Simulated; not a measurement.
Ga₃Pt₂: several calculations on one system

**1. Relaxation**

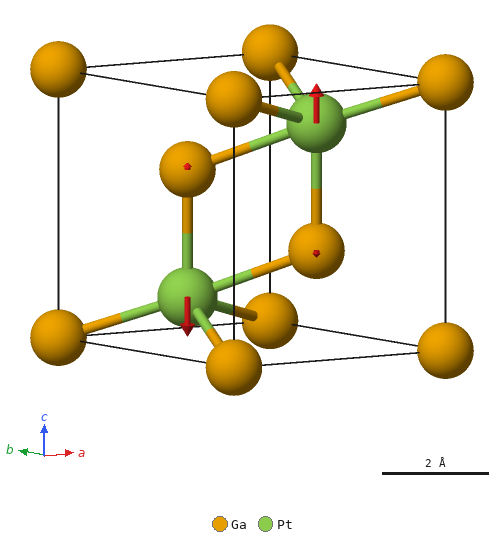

A relaxation of crystalline Ga₃Pt₂ (set up in P-3m1). The starting structure is drawn; red arrows show the displacements (the part carried along by the change of the cell is left out), magnified 30 times.

Style: ball-and-stick. Shown: the cell of the calculation, from a free direction.

Case: biaxial strain in the a-b plane of +1.5 %; c and atoms relaxed.

All numbers below come from DFT r2SCAN, scalar-relativistic, plane waves, PAW.

The input:
```yaml
crystal:
  lattice:
    - [4.3016180955, 0.0, 0.0]
    - [-2.1508090477, 3.7253105481, 0.0]
    - [0.0, 0.0, 5.2127534833]
  atoms:
    - { symbol: Ga, position: [0.0, 0.0, 0.0] }
    - { symbol: Ga, position: [0.3333333333, 0.6666666667, 0.6434900404] }
    - { symbol: Ga, position: [0.6666666667, 0.3333333333, 0.3565099596] }
    - { symbol: Pt, position: [0.3333333333, 0.6666666667, 0.1669197516] }
    - { symbol: Pt, position: [0.6666666667, 0.3333333333, 0.8330802484] }
basis:
  ecutwfc: 500
kpoints:
  mp_grid: { grid: [12, 12, 8] }
hamiltonian:
  xc: r2scan
scf:
  occupations: { method: gaussian, width: 0.1 }
output:
  forces: true
  stress: true
  eigenvalues: true
relax:
  adjacent_minimum: "off"
  f_tol: 0.008
  max_steps: 40
  cell: { stress_tol: 0.015, fix: [a, b, gamma] }
```

Run as
```bash
dft run input.yaml --threads 1 --pin off --max-ram 2560MiB --backend cpu --events-out ev --progress --plain --runs-dir out
```

**Atoms of which element are displaced furthest, and by how much?**

Platinum: up to 0.026 Å, against 0.004 Å for gallium.

**What did the optimiser do to the structure, and how much energy did it gain?**

The energy falls by 9.9 meV per cell of the calculation in 3 accepted moves (4 points after the start). Largest force component: 0.26 eV/Å at the start, under 0.0001 eV/Å at the end. Pressure: −2.69 GPa at the start and −1.49 GPa at the end. The SCF was repeated once at an unchanged geometry on a basis and grid sized afresh for the cell, which shifted the energy by 0.3 meV per cell of the calculation at most. The largest moves relative to the cell, 0.026 Å, are those of Pt4 and Pt5. Pt4 goes along −c. By element the largest moves are Pt 0.026 Å, Ga 0.004 Å. The volume changes by −0.8 %, with a = b unchanged at 4.302 Å, c 5.213 → 5.172 Å (−0.8 %). Near-neighbour distances that change, for instance: Ga2–Pt4 2.729 → 2.677 Å, Ga2–Pt4 (another image) 2.484 → 2.495 Å, Ga1–Pt4 2.632 → 2.621 Å, Ga2–Pt5 2.673 → 2.678 Å. The space group stays P-3m1 (No. 164).

**2. Relaxation**

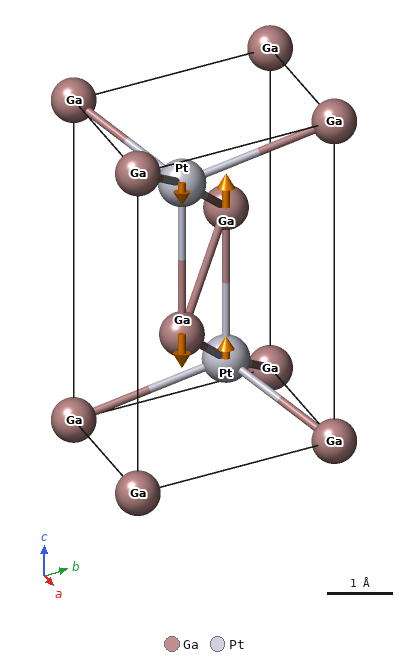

A relaxation of a crystal of Ga3Pt2 (set up in P-3m1). The starting structure is drawn; orange arrows show the displacements (the part carried along by the change of the cell is left out), 10 times their true length.

The picture is a ball-and-stick view of the cell of the calculation, seen slightly off an axis.

These are results of DFT r2SCAN, scalar-relativistic, plane waves, PAW, not measurements.

Input
```yaml
crystal:
  lattice:
    - [4.2200012107, 0.0, 0.0]
    - [-2.1100006054, 3.6546282525, 0.0]
    - [0.0, 0.0, 5.17]
  atoms:
    - { symbol: Ga, position: [0.0, 0.0, 0.0] }
    - { symbol: Ga, position: [0.3333333333, 0.6666666667, 0.633] }
    - { symbol: Ga, position: [0.6666666667, 0.3333333333, 0.367] }
    - { symbol: Pt, position: [0.3333333333, 0.6666666667, 0.16] }
    - { symbol: Pt, position: [0.6666666667, 0.3333333333, 0.84] }
basis:
  ecutwfc: 500
kpoints:
  mp_grid: { grid: [12, 12, 8] }
hamiltonian:
  xc: r2scan
scf:
  occupations: { method: gaussian, width: 0.1 }
output:
  forces: true
  stress: true
  eigenvalues: true
  write_density: true
  write_potential: true
  elf: true
  volumetric_format: npy
relax:
  adjacent_minimum: "off"
  f_tol: 0.005
  max_steps: 80
  cell: { stress_tol: 0.05 }
```

Run as
```bash
dft run input.yaml --threads 1 --pin off --max-ram 2560MiB --backend cpu --events-out ev --progress --plain --runs-dir out
```

What happened in the run?

Answer. After 5 accepted moves (6 points after the start) the energy has fallen by 12.4 meV per atom. The largest force component goes from 0.58 to 0.0026 eV/Å. Pressure: 4.46 GPa at the start and 0.01 GPa at the end. At 1 point the geometry stayed and the basis and grid were re-selected for the new cell (energy shift of 0.2 meV per atom at most each time). The largest moves relative to the cell, 0.055 Å, are those of Ga2 and Ga3. Ga3 goes along −c. Largest moves by element: Ga 0.055 Å, Pt 0.036 Å. The drawn cell changes as follows: a = b 4.220 → 4.238 Å (+0.4 %), c 5.170 → 5.260 Å (+1.7 %); the volume changes by +2.6 %. Near-neighbour distances that change, for instance: Ga2–Ga3 2.798 → 2.875 Å, Ga2–Pt4 2.445 → 2.507 Å, Ga2–Pt4 (another image) 2.725 → 2.753 Å, Ga1–Pt4 2.573 → 2.600 Å. The space group stays P-3m1 (No. 164). The run took 7.9 min on 1 thread of Arm Neoverse V1, with other jobs on the host, peak memory 0.84 GiB.

**3. Series**

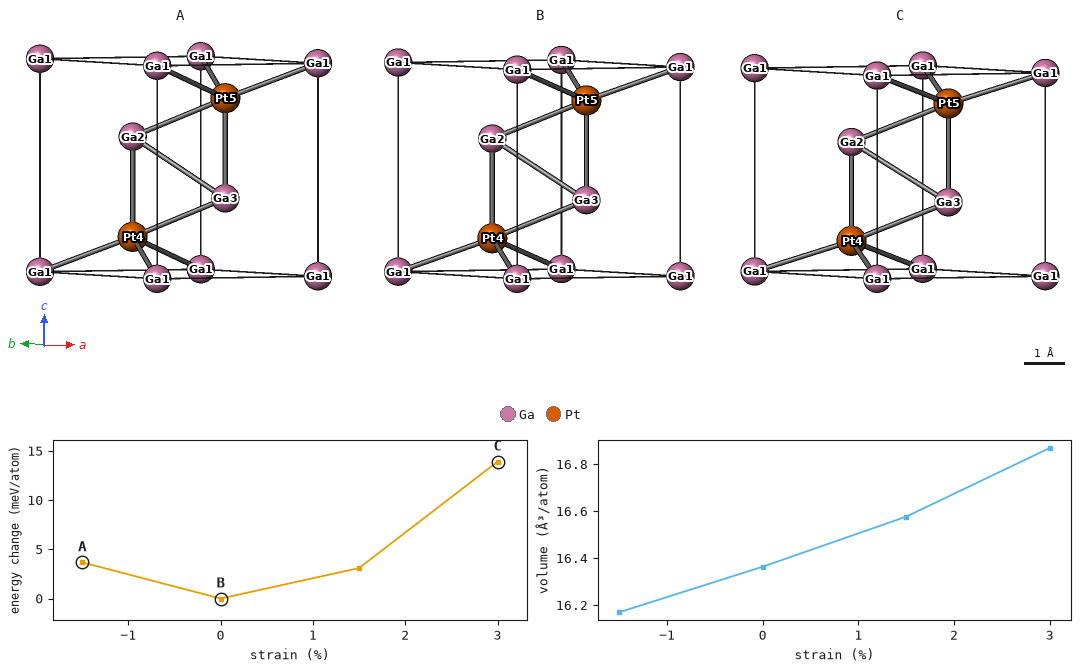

Members of a series of calculations on crystalline Ga$_{3}$Pt$_{2}$ (set up in P-3m1), marked on the first curve. Style: ball-and-stick. Shown: the cell of the calculation, from a free direction.

Theory: DFT r2SCAN, scalar-relativistic, plane waves, PAW. Settings: plane-wave cutoff 500 eV; k-point mesh 12 × 12 × 8; occupations gaussian; smearing width 0.1 eV; no spin polarisation.

Describe the series.

Biaxial strain in the a–b plane, c and atoms relaxed. A (strain −1.5 %): energy change 3.7 meV/atom, volume 16.17 Å³ per atom. B (strain 0.0 %): energy change 0.0 meV/atom, volume 16.36 Å³ per atom. C (strain 3.0 %): energy change 13.9 meV/atom, volume 16.87 Å³ per atom. The rest compares A with C. Cell: a = b 4.174 → 4.365 Å (+4.6 %), c 5.357 → 5.111 Å (−4.6 %). Volume +4.3 %. Some distances before and after: Ga–Pt 2.838 → 2.626 Å, Ga–Pt 2.611 → 2.714 Å, Ga–Ga 2.847 → 2.921 Å.
